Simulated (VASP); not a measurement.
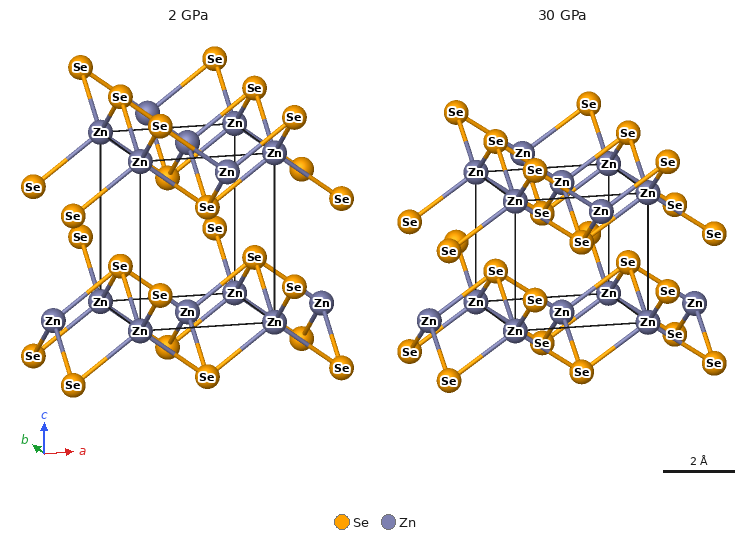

A crystal of ZnSe (set up in P4/nmm), relaxed (cell and atoms) at several target pressures. The picture shows the first and the last member. A ball-and-stick model of the cell of the calculation, seen slightly off an axis.

Computed with VASP 6.6.1: LDA, VASP PAW LDA potentials, recommended. Settings: plane-wave cutoff 600 eV; k-point mesh 5 × 5 × 4; occupations fermi-dirac; smearing width 0.05 eV; no spin polarisation.

```tsv
pressure (GPa)	volume (Å³/atom)	a (Å)	c (Å)
2	19.566	3.981	4.938
5	18.461	3.966	4.695
10	?	?	?
20	15.664	3.946	4.025
30	14.637	3.936	3.779
```

**One row is withheld. What does the calculation give there?**

A parabola through three neighbouring rows (2, 5, 20) gives, with Lagrange weights, (−0.9259)(19.566) + (1.7778)(18.461) + (0.1481)(15.664) = 17.024 Å³/atom. The calculation gives 17.242 Å³/atom (a = 3.941 Å, c = 4.441 Å). The estimate is 0.218 Å³/atom too low. From the first member to the last: Se–Se 3.463 → 3.006 Å, Se–Zn 2.469 → 2.370 Å.

The whole series:

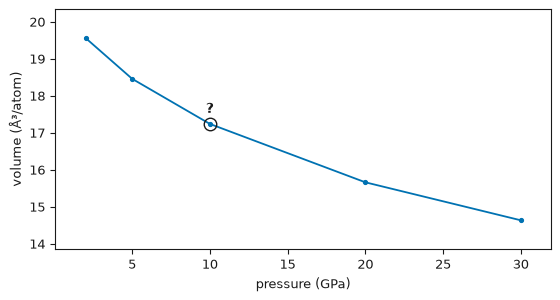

Time and hardware: 5 timed runs behind this (LDA cell relaxation; inputs of 4 atoms) needed 5.5 to 9.5 min of wall time each (median 7.6 min), on one MPI rank of Intel Xeon Platinum 8375C (Ice Lake). Launch command: `mpirun -np 1 vasp_std > vasp.out`. The hosts were shared with other jobs, which can slow a run.
